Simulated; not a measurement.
# A point defect in GaN: what the electrons do

Supercell: a = 7.55 Å, b = 7.55 Å, c = 10.85 Å, α = 109.01°, β = 109.01°, γ = 93.67°.

These are results of DFT PBE, scalar-relativistic, plane waves, PAW, not measurements.

Core electrons are frozen (PAW), so the maps are meaningful between the atoms, not at the nuclei.

Part 1: The defect

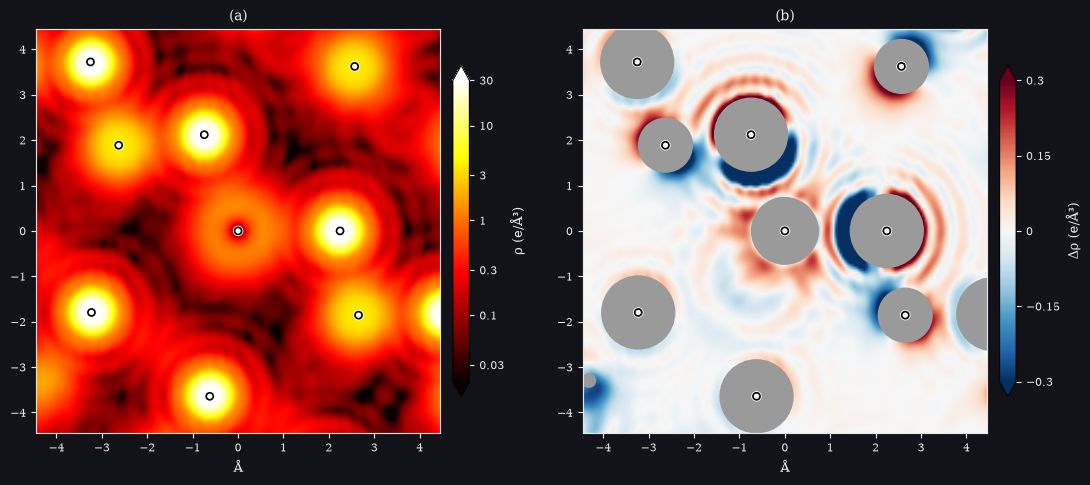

A point defect in GaN, in a 48-site supercell (relaxed): (a) valence pseudo-density and (b) its difference from the perfect crystal, on a plane through the defect site (centre) and two of its neighbours; periodic copies of the defect may show near the edges. Circles mark nuclei; grey discs cover the cores in (b).

Host space group P6_3mc; k mesh 2×2×2, Gaussian smearing of 0.05 eV; spin-polarised. Periodic copies of the defect are only 7.6 Å apart, so its states may overlap. The defect started at one place with small seeded moments; other sites and spin states weren't tried.

Question: Which defect is it: a nitrogen vacancy, S on a nitrogen site or a gallium vacancy?

Answer: S on a nitrogen site: the site holds an atom whose density differs from that of its host twins. Counted by group (filled d shells left out), the cell holds 1 valence electron more than the perfect one, and no moment. The electron count is odd, yet no moment remains: both spins share partly filled bands (by smearing, or filled at some k-points only), which isn't shown to be the ground state.

Part 2: States near the Fermi level

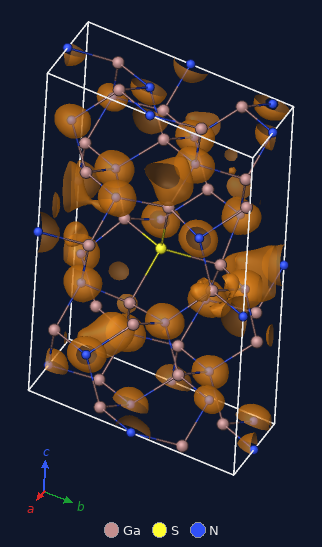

S on a nitrogen site in GaN (48-site supercell, relaxed). Density of the Kohn–Sham states between −0.25 and +0.25 eV from the Fermi level, scaled to one electron: orange surface at 0.005 1/Å³, in the supercell (defect at the centre) seen slightly off an axis.

Question: Is this a localised defect state, and where does it sit?

Answer: The summed density of these states is spread over much of the cell: about 10 % lies on the five atoms within 2.3 Å of the site, out of 48. Shares are sums over atomic cells sized by the Bader volumes. Projected on a minimal set of atomic orbitals, a measure other than the cells, its character is N 2s (30 %), Ga 4p (25 %) and N 2p (20 %). The window holds 2.2 one-electron states a cell. The perfect supercell's gap on this k mesh is 2.0 eV (semilocal functionals narrow gaps, and a coarse mesh can miss the band edges). The defect cell has no gap at its Fermi level, and these states belong to a host band.

Part 3: Changing the charge

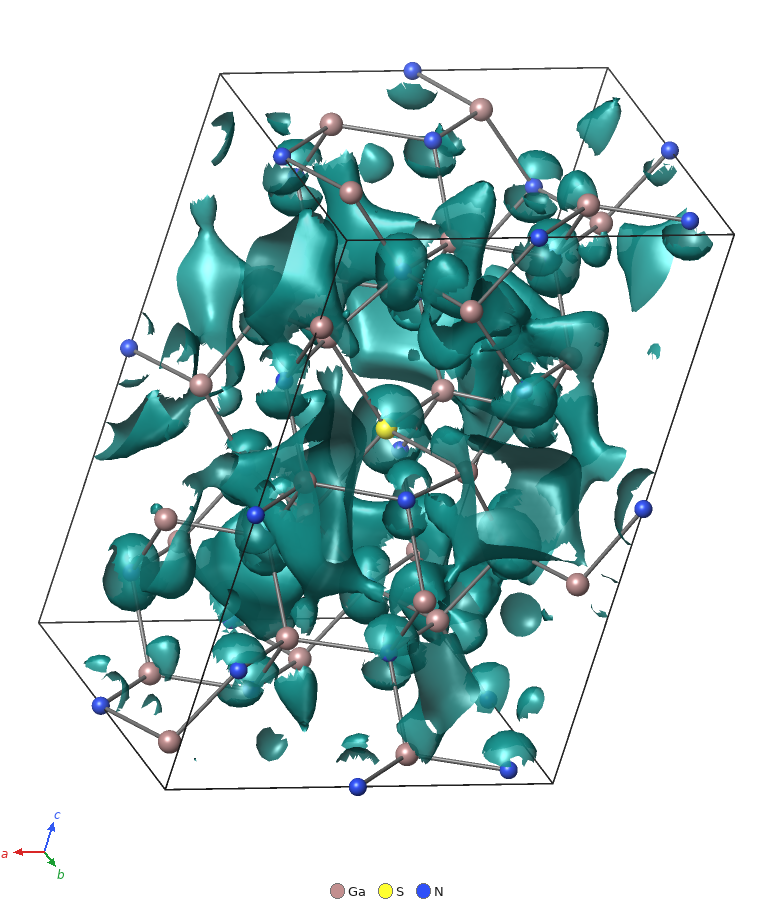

S on a nitrogen site in GaN (48-site supercell, charge +1 at the neutral defect's positions). Change of density from the neutral defect, for each electron removed, positive where density is lost: teal surfaces at +0.003, none at −0.003 1/Å³, in the supercell (defect at the centre) seen at an oblique angle (the regions close to the nuclei are left out). Cores are masked to 0.8 Å (Ga), 0.7 Å (S) and 0.6 Å (N).

Host space group P6_3mc; k mesh 2×2×2, Gaussian smearing of 0.05 eV; spin-polarised; the charge is compensated by a uniform background, with no correction for the cell's size. Periodic copies of the defect are only 7.6 Å apart, so its states may overlap. The defect started at one place with small seeded moments; other sites and spin states weren't tried.

Question: Where does the charge come from or go?

Answer: The map is the change of the whole density, so it holds the host's screening as well as the carrier: about 10 % of it stands above the even share that like atoms far from the site hold, and about 10 % lies on the five atoms within 2.3 Å of the site, out of 48.
- Shares are sums over atomic cells sized by the Bader volumes.
- Neither charge state keeps a moment in this calculation; in the one with an odd electron count both spins share partly filled bands, which isn't shown to be the ground state.
- The neutral cell has no gap at its Fermi level: its highest electrons sit in a partly filled band, so moments needn't be whole; PBE's narrow gaps, its spreading of carriers and the small cell can add to this.

Time and hardware: 5 timed runs behind this (inputs of 48 atoms) needed 12 s to 3.8 min of wall time each (median 2.7 min), on 8 threads of Intel Xeon Platinum 8259CL (Skylake/Cascade Lake). Launch command: `dft run input.yaml --threads 8 --pin off --max-ram 16384MiB --backend cpu --events-out ev --progress --plain --runs-dir out`. The machines were shared, and the program was a development build.
